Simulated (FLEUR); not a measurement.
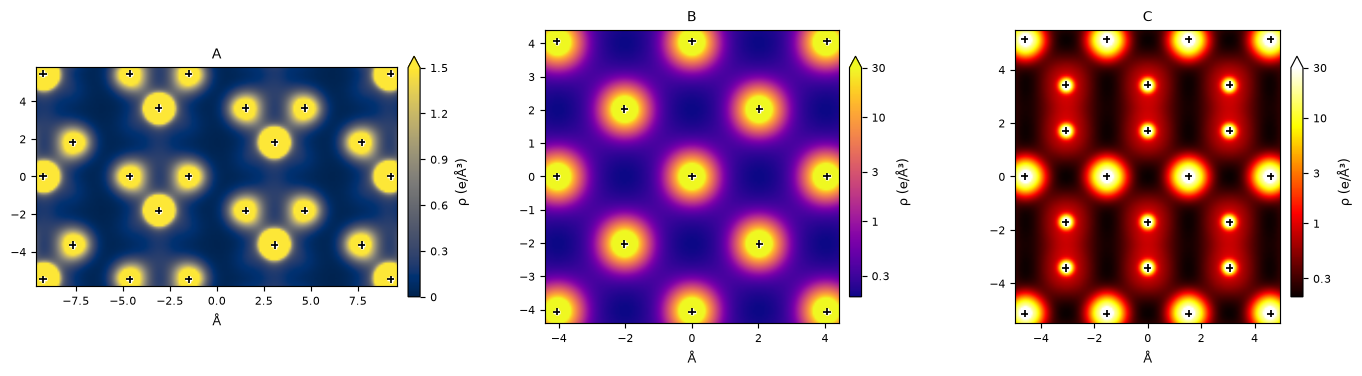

The electron density of 3 systems, each on a plane through atoms (crosses mark nuclei in the plane).

All numbers below come from FLEUR MaX-R8.1 (later development tree), Kohn-Sham DFT of a periodic cell, PBEsol, all-electron.

System 1: WS2, the (110) plane of the conventional cell. Space group R3m; not relaxed (largest force 0.6 eV/Å).

System 2: W, the (100) plane of the conventional cell. Space group Fm-3m.

System 3: CrB2, the (110) plane of the conventional cell. Space group P6/mmm; spin-polarised.

```
Cr B
1.0
     2.97000    0.00000    0.00000
    -1.48500    2.57210    0.00000
     0.00000    0.00000    3.07000
Cr B
1 2
Direct
  0.00000 0.00000 0.00000
  0.66667 0.33333 0.50000
  0.33333 0.66667 0.50000
```

**Which map belongs to which system?**

Panel A is system 1, WS2: the plane holds W and S. W–S (2.39 Å): the density is about 0.65 e/Å³ at the midpoint. Panel B is system 2, W: the plane holds W. W–W (2.87 Å): ρ at the midpoint is about 0.35 e/Å³. Panel C is system 3, CrB2: the plane holds Cr and B. B–B (1.71 Å): the density is about 0.84 e/Å³ at the midpoint.

Time and hardware: 3 timed runs behind this (PBEsol single point) took 17 s to 23 min of wall time each, on 1 to 4 threads or MPI ranks of various AMD EPYC and Intel Xeon processors. Launch command of the longest: `inpgen -f crystal.txt -profile fastHighL; mpirun -n 4 fleur_MPI -pe_per_kpt 1`. The hosts were shared with other jobs.
